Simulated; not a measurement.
# What a change does: single-point calculation on PtTe$_{2}$

System: PtTe$_{2}$ (P-3m1, 3 atoms in the cell).
Method of run A: DFT LDA, scalar-relativistic, plane waves, PAW, PAW set soft_1, spin-polarised.

The structure derives from an entry of the Crystallography Open Database. Text and figures count atoms from 1; the logs count them from 0 in places.

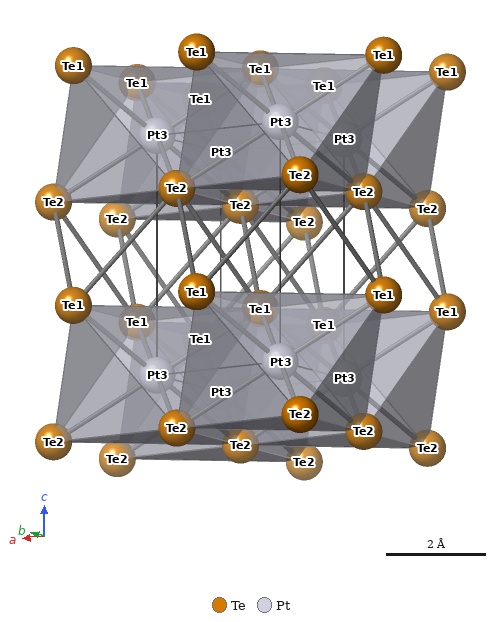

Figure 1. The structure (polyhedral view of the cell of the calculation, seen at an oblique angle; polyhedra are completed across the faces of the cell; atoms are numbered from 1 in the order of the input). An atom can appear more than once, as a periodic image.

### Input, run A
```yaml
crystal:
  lattice:
    - [3.8447343263, 0.0, 0.0]
    - [-1.9223671631, 3.3296375974, 0.0]
    - [0.0, 0.0, 4.8692457592]
  atoms:
    - { symbol: Te, position: [0.3333333333, 0.6666666667, 0.2633098786] }
    - { symbol: Te, position: [0.6666666667, 0.3333333333, 0.7366901214] }
    - { symbol: Pt, position: [0.0, 0.0, 0.0], spin: 0.5 }
basis:
  ecutwfc: 420
kpoints:
  mp_grid: { grid: [12, 12, 10] }
hamiltonian:
  xc: lda
  pseudopotentials: { kind: paw, paw: { folder: soft_1 } }
scf:
  occupations: { method: gaussian, width: 0.15 }
  lower_state_search: "off"
output:
  forces: true
  stress: true
  eigenvalues: true
  populations: true
magnetization:
  spin_polarized: true
  initial_magnetization: 0.5
  spin_locking: { lock_magnetization: hard }
```

Command:
```bash
dft run input.yaml --threads 2 --pin off --max-ram 4096MiB --backend cpu --events-out ev --progress --plain --runs-dir out
```

Hardware: 2 threads of Arm Neoverse N1, 98 GiB of memory available, shared host.

### Output, shortened to warnings, some set-up lines, iterations and results (run A)
```
Warning: [file] the record states the generating functional pbe (its physics header spells it `PBE`), which answers neither for hamiltonian.xc's functional nor for the lda family's — results may be inconsistent (PPs are generated against a specific XC)
Warning: [file] the record states the generating functional pbe (its physics header spells it `PBE`), which answers neither for hamiltonian.xc's functional nor for the lda family's — results may be inconsistent (PPs are generated against a specific XC)
Warning: output.stress: scf.convergence.dr2_threshold = 1e-7 eV (the SCF's general default) is looser than the 3e-10 eV advised for a printed stress (1e-10 eV for each atom of the cell: 3). What an SCF threshold leaves in a stress goes as its square root, and in the free energy as the threshold itself, and one threshold admits the most on a small cell: of the crystals measured, under no hybrid …
Basis set: ecut = 420 eV, 1229 PW (Γ)
Symmetry: 12 space group operations
k-points: 162 of 1440
Initial density: superposition of atomic densities (chi_scale 0.1, normalization cell)
[...]
SCF iter   1: F=—  HF=-25901.800415 eV  |F-HF|=—  |Δ(HF+E_count)|=         —  Δρ=3.46e-2 (↑3.46e-2 ↓2.39e-2)  dr2=1.69e0  dr2_m=5.99e-2  M=0.500 μB ∫|m|=0.500 μB  β_m=0.30  …
SCF iter   2: F=—  HF=-25901.525689 eV  |F-HF|=—  |Δ(HF+E_count)|=   2.75e-1  Δρ=2.09e-2 (↑2.09e-2 ↓1.53e-2)  dr2=4.59e-1  dr2_m=3.39e-2  M=0.500 μB ∫|m|=0.500 μB  β_m=0.48  …
SCF iter   3: F=—  HF=-25901.442288 eV  |F-HF|=—  |Δ(HF+E_count)|=   8.34e-2  Δρ=6.38e-3 (↑5.01e-3 ↓6.38e-3)  dr2=4.89e-2  dr2_m=4.66e-3  M=0.500 μB ∫|m|=0.500 μB  β_m=0.74  …
SCF iter   4: F=—  HF=-25901.436938 eV  |F-HF|=—  |Δ(HF+E_count)|=   5.35e-3  Δρ=1.08e-3 (↑1.08e-3 ↓1.06e-3)  dr2=3.37e-3  dr2_m=3.86e-6  M=0.500 μB ∫|m|=0.500 μB  β_m=0.87  …
SCF iter   5: F=—  HF=-25901.436279 eV  |F-HF|=—  |Δ(HF+E_count)|=   6.59e-4  Δρ=2.91e-4 (↑2.91e-4 ↓2.65e-4)  dr2=3.41e-4  dr2_m=3.77e-6  M=0.500 μB ∫|m|=0.500 μB  β_m=0.94  …
SCF iter   6: F=—  HF=-25901.436232 eV  |F-HF|=—  |Δ(HF+E_count)|=   4.74e-5  Δρ=8.20e-5 (↑8.20e-5 ↓7.84e-5)  dr2=2.28e-5  dr2_m=6.32e-8  M=0.500 μB ∫|m|=0.500 μB  β_m=0.97  …
SCF iter   7: F=—  HF=-25901.436231 eV  |F-HF|=—  |Δ(HF+E_count)|=   1.05e-6  Δρ=1.98e-5 (↑1.98e-5 ↓1.96e-5)  dr2=1.64e-6  dr2_m=8.01e-10  M=0.500 μB ∫|m|=0.500 μB  β_m=0.94  …
SCF iter   8: F=—  HF=-25901.436230 eV  |F-HF|=—  |Δ(HF+E_count)|=   5.50e-7  Δρ=6.18e-6 (↑5.27e-6 ↓6.18e-6)  dr2=1.16e-7  dr2_m=9.38e-10  M=0.500 μB ∫|m|=0.500 μB  β_m=0.97  …
SCF iter   9: F=-25901.436230 eV  HF=-25901.436230 eV  |F-HF|=6.30e-9  |Δ(HF+E_count)|=   2.13e-8  Δρ=1.81e-6 (↑1.81e-6 ↓1.77e-6)  dr2=1.43e-8  dr2_m=6.88e-12  M=0.500 μB …
SCF 1 converged in 9 iterations: F = -25901.436230 eV  dr2 = 1.43e-8
SCF converged after 9 iterations
Stability checked in part: among states of this total moment the steps that led to this state did not find it unstable. No probe was made; neither looks for a lower state of another moment (fixed_total_moment; see scf.lower_state_search)
Magnetization: 0.5000 μB (25.2500 up, 24.7500 down)
Absolute magnetization: 0.5001 μB (∫|ρ↑−ρ↓|, with the PAW one-centre terms)
Spin contamination: 0.0000 ħ² per cell (⟨S²⟩ above its minimum at these occupations)
Per-site moments (μB) at R_I (Å): [(0.08202904535725565, 1.0574138276866556), (0.08202904535725572, 1.0574138276866556), (0.14080579926256265, 1.0574138276866556)]
Free energy (F): -25901.436230 eV
Harris-Foulkes:  -25901.436230 eV  (|F-HF|=6.30e-9)
Internal energy: -25901.422729 eV  (E = F + TS)
E sigma→0 (E₀):  -25901.429480 eV
Entropy (-TS):   -0.013501 eV (-4.500 meV/atom)
Fermi energy:    16.840956 (↑ 17.362919, ↓ 16.318993) eV
--- Per-component energies (eV) ---
  E_band       = -566.422481
  E_kinetic    = 959.110037
  E_local      = -4657.614925  (includes V_loc(G=0)·N_el)
  E_nonlocal   = 355.519882
  E_hartree    = 2192.899357
  E_xc         = -482.204367
  E_vxc        = -485.597263  (∫ρ·V_xc dr)
  E_paw        = -18246.443641  (= ΣΔE_a)
  E_vpaw       = -1123.640653  (= ΣTr[D̂ρ^β])
  E_aug_tail   = 0.001256  (compensation charges beyond the density's cutoff)
  E_ewald      = -6024.511521
  E_core_change = 1.821192  (= ΣΔE_core)
  E_smearing   = -0.013501  (= −TS)
  E_closure    = 0.000000  (closes the sum)
  Σ components = -25901.436230   (vs F -25901.436230, Δ=0.00e0)
--- Forces (eV/Å), atoms counted from 1 ---
  atom   1  Te    -0.00000000    -0.00000000     1.68876729
  atom   2  Te     0.00000000     0.00000000    -1.68876729
  atom   3  Pt     0.00000000     0.00000000     0.00000000
  max |Σ_I F_I| component: 2.22e-16 eV/Å
--- Stress (GPa, compression-positive) ---
       23.674436       0.000000       0.000000
        0.000000      23.674436      -0.000000
        0.000000      -0.000000      18.298216
  P = ⅓ Tr σ = 21.8824 GPa (218.824 kbar)
--- Löwdin populations: 3 sites ---
  site symbol       q [e]    m [muB]
     0     Te     15.9313     0.1759
     1     Te     15.9313     0.1759
     2     Pt     17.8306     0.1248
  spilling = 0.006135 (of n_electrons = 50.000000)
```

The input of run B differs as follows (lines with − go, lines with + come):
```diff
-    - { symbol: Pt, position: [0.0, 0.0, 0.0], spin: 0.5 }
+    - { symbol: Pt, position: [0.0, 0.0, 0.0], spin: 0.417 }
-  initial_magnetization: 0.5
+  initial_magnetization: 0.4167
```

What does this change do to the results?

The total moment is fixed by the input in run A and run B, so the state need not be the lowest. With the same functional and potentials, run B lies 13.4 meV per atom lower. The net moment of the cell goes from 0.50 to 0.42 μB. The largest force goes from 1.689 to 1.658 eV/Å. The number of SCF iterations is the same.

### Output, shortened to warnings, some set-up lines, iterations and results (run B)
```
Warning: [file] the record states the generating functional pbe (its physics header spells it `PBE`), which answers neither for hamiltonian.xc's functional nor for the lda family's — results may be inconsistent (PPs are generated against a specific XC)
Warning: [file] the record states the generating functional pbe (its physics header spells it `PBE`), which answers neither for hamiltonian.xc's functional nor for the lda family's — results may be inconsistent (PPs are generated against a specific XC)
Warning: output.stress: scf.convergence.dr2_threshold = 1e-7 eV (the SCF's general default) is looser than the 3e-10 eV advised for a printed stress (1e-10 eV for each atom of the cell: 3). What an SCF threshold leaves in a stress goes as its square root, and in the free energy as the threshold itself, and one threshold admits the most on a small cell: of the crystals measured, under no hybrid …
Basis set: ecut = 420 eV, 1229 PW (Γ)
Symmetry: 12 space group operations
k-points: 162 of 1440
Initial density: superposition of atomic densities (chi_scale 0.1, normalization cell)
[...]
SCF iter   1: F=—  HF=-25901.855159 eV  |F-HF|=—  |Δ(HF+E_count)|=         —  Δρ=3.36e-2 (↑3.36e-2 ↓2.47e-2)  dr2=1.73e0  dr2_m=4.13e-2  M=0.417 μB ∫|m|=0.417 μB  β_m=0.30  …
SCF iter   2: F=—  HF=-25901.571548 eV  |F-HF|=—  |Δ(HF+E_count)|=   2.84e-1  Δρ=2.01e-2 (↑2.01e-2 ↓1.55e-2)  dr2=4.69e-1  dr2_m=2.30e-2  M=0.417 μB ∫|m|=0.417 μB  β_m=0.48  …
SCF iter   3: F=—  HF=-25901.483160 eV  |F-HF|=—  |Δ(HF+E_count)|=   8.84e-2  Δρ=6.19e-3 (↑4.95e-3 ↓6.19e-3)  dr2=5.00e-2  dr2_m=3.23e-3  M=0.417 μB ∫|m|=0.417 μB  β_m=0.74  …
SCF iter   4: F=—  HF=-25901.477215 eV  |F-HF|=—  |Δ(HF+E_count)|=   5.94e-3  Δρ=1.10e-3 (↑1.10e-3 ↓1.10e-3)  dr2=3.47e-3  dr2_m=1.69e-6  M=0.417 μB ∫|m|=0.417 μB  β_m=0.87  …
SCF iter   5: F=—  HF=-25901.476517 eV  |F-HF|=—  |Δ(HF+E_count)|=   6.98e-4  Δρ=2.89e-4 (↑2.89e-4 ↓2.71e-4)  dr2=3.45e-4  dr2_m=3.04e-6  M=0.417 μB ∫|m|=0.417 μB  β_m=0.93  …
SCF iter   6: F=—  HF=-25901.476469 eV  |F-HF|=—  |Δ(HF+E_count)|=   4.76e-5  Δρ=8.20e-5 (↑8.20e-5 ↓7.98e-5)  dr2=2.33e-5  dr2_m=3.71e-8  M=0.417 μB ∫|m|=0.417 μB  β_m=0.97  …
SCF iter   7: F=—  HF=-25901.476468 eV  |F-HF|=—  |Δ(HF+E_count)|=   1.09e-6  Δρ=1.98e-5 (↑1.98e-5 ↓1.97e-5)  dr2=1.64e-6  dr2_m=5.86e-10  M=0.417 μB ∫|m|=0.417 μB  β_m=0.94  …
SCF iter   8: F=—  HF=-25901.476468 eV  |F-HF|=—  |Δ(HF+E_count)|=   5.47e-7  Δρ=6.25e-6 (↑5.40e-6 ↓6.25e-6)  dr2=1.20e-7  dr2_m=7.49e-10  M=0.417 μB ∫|m|=0.417 μB  β_m=0.97  …
SCF iter   9: F=-25901.476468 eV  HF=-25901.476468 eV  |F-HF|=6.45e-9  |Δ(HF+E_count)|=   2.31e-8  Δρ=1.83e-6 (↑1.83e-6 ↓1.80e-6)  dr2=1.48e-8  dr2_m=4.74e-12  M=0.417 μB …
SCF 1 converged in 9 iterations: F = -25901.476468 eV  dr2 = 1.48e-8
SCF converged after 9 iterations
Stability checked in part: among states of this total moment the steps that led to this state did not find it unstable. No probe was made; neither looks for a lower state of another moment (fixed_total_moment; see scf.lower_state_search)
Magnetization: 0.4167 μB (25.2084 up, 24.7917 down)
Absolute magnetization: 0.4168 μB (∫|ρ↑−ρ↓|, with the PAW one-centre terms)
Spin contamination: 0.0000 ħ² per cell (⟨S²⟩ above its minimum at these occupations)
Per-site moments (μB) at R_I (Å): [(0.06721523060652829, 1.0574138276866556), (0.06721523060652819, 1.0574138276866556), (0.12179099946910071, 1.0574138276866556)]
Free energy (F): -25901.476468 eV
Harris-Foulkes:  -25901.476468 eV  (|F-HF|=6.45e-9)
Internal energy: -25901.464406 eV  (E = F + TS)
E sigma→0 (E₀):  -25901.470437 eV
Entropy (-TS):   -0.012062 eV (-4.021 meV/atom)
Fermi energy:    16.877304 (↑ 17.317731, ↓ 16.436877) eV
--- Per-component energies (eV) ---
  E_band       = -566.575695
  E_kinetic    = 959.010082
  E_local      = -4657.451111  (includes V_loc(G=0)·N_el)
  E_nonlocal   = 355.507778
  E_hartree    = 2192.823663
  E_xc         = -482.184636
  E_vxc        = -485.574548  (∫ρ·V_xc dr)
  E_paw        = -18246.481111  (= ΣΔE_a)
  E_vpaw       = -1123.716928  (= ΣTr[D̂ρ^β])
  E_aug_tail   = 0.001256  (compensation charges beyond the density's cutoff)
  E_ewald      = -6024.511521
  E_core_change = 1.821192  (= ΣΔE_core)
  E_smearing   = -0.012062  (= −TS)
  E_closure    = 0.000000  (closes the sum)
  Σ components = -25901.476468   (vs F -25901.476468, Δ=0.00e0)
--- Forces (eV/Å), atoms counted from 1 ---
  atom   1  Te    -0.00000000    -0.00000000     1.65817860
  atom   2  Te     0.00000000     0.00000000    -1.65817860
  atom   3  Pt     0.00000000     0.00000000     0.00000000
  max |Σ_I F_I| component: 2.31e-18 eV/Å
--- Stress (GPa, compression-positive) ---
       23.584370       0.000000       0.000000
        0.000000      23.584370      -0.000000
        0.000000      -0.000000      18.053066
  P = ⅓ Tr σ = 21.7406 GPa (217.406 kbar)
--- Löwdin populations: 3 sites ---
  site symbol       q [e]    m [muB]
     0     Te     15.9328     0.1446
     1     Te     15.9328     0.1446
     2     Pt     17.8272     0.1083
  spilling = 0.006142 (of n_electrons = 50.000000)
```

### The two runs side by side

```csv
quantity,run A,run B
outcome,converged,converged
free energy per atom (eV),−8633.8121,−8633.8255
"energy per atom, smearing taken to zero (eV)",−8633.8098,−8633.8235
gap on the mesh (eV),0.00,0.00
net moment of the cell (μB),0.50,0.42
absolute moment of the cell (μB),0.50,0.42
pressure (GPa),21.88,21.74
largest force (eV/Å),1.689,1.658
SCF iterations,9,9
irreducible k-points,162,162
plane waves at Γ,1229,1229
wall time (shared host),39 s,39 s
```

For both runs: Warnings: the PAW datasets were made with another functional; the SCF threshold is looser than advised for the printed stress. Spin–orbit coupling is left out, which matters for Pt. The cell is under a pressure of 22 GPa at this level, so it is not at its volume of zero pressure.
